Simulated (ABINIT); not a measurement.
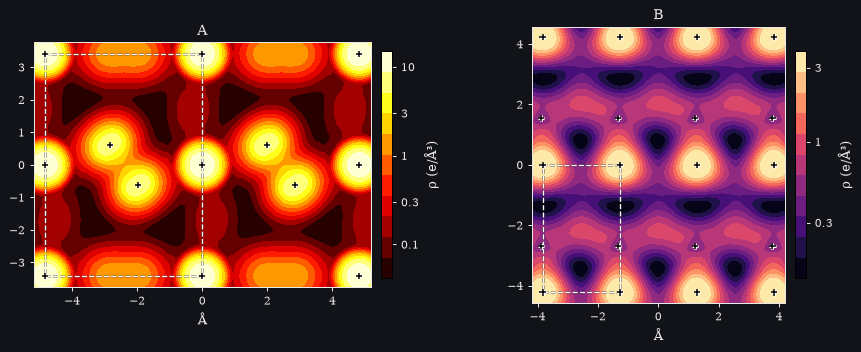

The valence pseudo-density of 2 systems, each on a plane through atoms (crosses mark nuclei in the plane).

Computed with ABINIT 10.8.3, Kohn-Sham DFT of a periodic cell, PBE, JTH PAW PBE v2.0.

System 1: BN, the (100) plane of the conventional cell. Space group P1; a cell that goes back to a database of computed crystals (as listed there, or changed since), not necessarily the ambient phase; not relaxed (largest force 1.8 eV/Å).

```yaml
crystal:
  lattice:
    - [-1.27697, -2.21178, 0.00000]
    - [2.55394, 0.00000, 0.00000]
    - [0.00000, 0.00000, 4.22685]
  atoms:
    - { symbol: N, position: [0.34631, 0.67980, 0.12233] }
    - { symbol: N, position: [0.67869, 0.34695, 0.62147] }
    - { symbol: B, position: [0.32821, 0.65148, 0.48849] }
    - { symbol: B, position: [0.65310, 0.34984, 0.99522] }
```

System 2: MgO2, the (101) plane of the conventional cell. Space group Pa-3; a cell that goes back to a database of computed crystals (as listed there, or changed since), not necessarily the ambient phase; computed pressure about 5 GPa in this cell.

```yaml
crystal:
  lattice:
    - [4.82861, 0.00000, 0.00000]
    - [0.00000, 4.82861, 0.00000]
    - [0.00000, 0.00000, 4.82861]
  atoms:
    - { symbol: Mg, position: [0.00000, 0.00000, 0.00000] }
    - { symbol: Mg, position: [0.50000, 0.00000, 0.50000] }
    - { symbol: Mg, position: [0.50000, 0.50000, 0.00000] }
    - { symbol: Mg, position: [0.00000, 0.50000, 0.50000] }
    - { symbol: O, position: [0.58942, 0.91058, 0.08942] }
    - { symbol: O, position: [0.91058, 0.08942, 0.58942] }
    - { symbol: O, position: [0.08942, 0.58942, 0.91058] }
    - { symbol: O, position: [0.41058, 0.41058, 0.41058] }
    - { symbol: O, position: [0.58942, 0.58942, 0.58942] }
    - { symbol: O, position: [0.91058, 0.41058, 0.08942] }
    - { symbol: O, position: [0.08942, 0.91058, 0.41058] }
    - { symbol: O, position: [0.41058, 0.08942, 0.91058] }
```

### Match each panel to its system.

Panel A is system 2, MgO2: the plane holds Mg and O. O–O (1.50 Å): the density is about 1.7 e/Å³ at the midpoint. Panel B is system 1, BN: the plane holds N and B. B–N (1.55 Å): the density is about 1.5 e/Å³ at the midpoint.

Cost: of two timed runs behind this (PBE single point; inputs of 4 to 12 atoms), the shorter needed 1.9 min of wall time and the longer 2.6 min, on one thread of Arm Neoverse V1 or Intel Xeon Platinum 8488C (Sapphire Rapids). Launch command: `abinit run.abi > log 2>&1`. The hosts were shared, so the times are rough.
